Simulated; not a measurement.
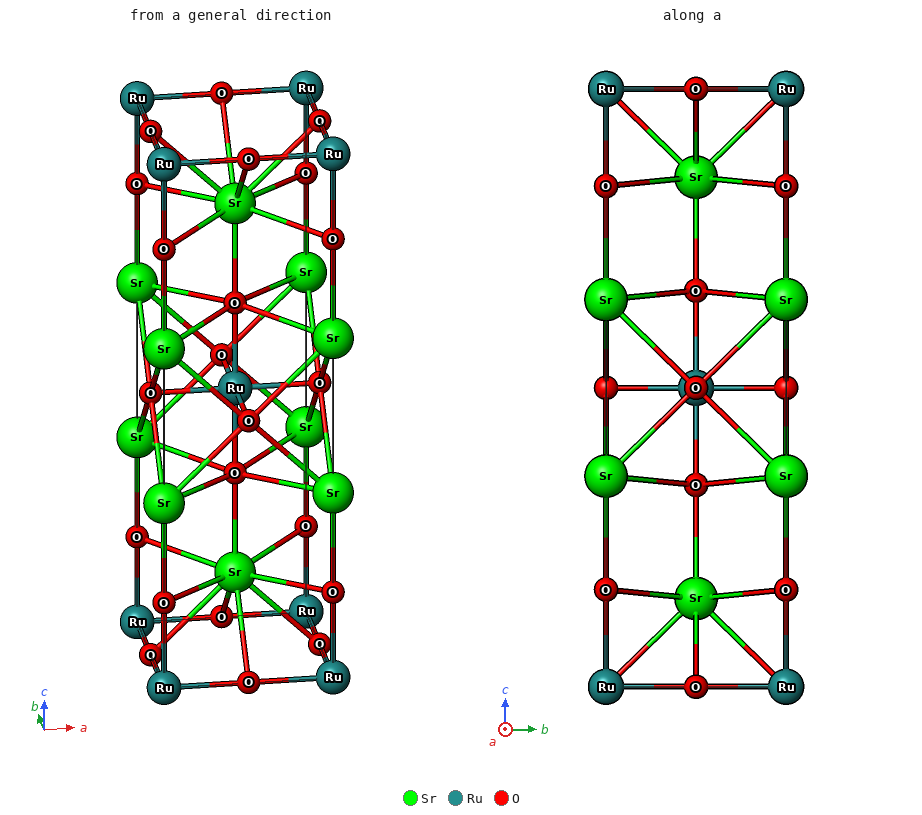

A ball-and-stick rendering, viewed from a general direction and along the a axis. Atoms at the boundary of the conventional unit cell (the box) are drawn once for each face, edge or corner they touch.

Q: Formula?

A: Sr2RuO4. The cell holds 4 Sr, 2 Ru, 8 O, counting shared atoms by their share.

Q: State the lattice type.

A: Body-centred tetragonal.

Q: What lies around Sr?

A: Each Sr has nine O.

Q: What kind of network do the bonds form?

A: With all bonds counted the structure is a three-dimensional framework. Leaving out the bonds to Sr, what remains is RuO4 layers parallel to (001).

Provenance: a structure as deposited in the Crystallography Open Database. The geometry was optimised with DFT PBE, scalar-relativistic, plane waves, PAW.

Time and hardware: a run of the PBE cell relaxation behind this (7 atoms in its input) took 18 min on 2 threads of Arm Neoverse V1, with a peak memory of 1.3 GiB. The host was shared, and the program was a development build.
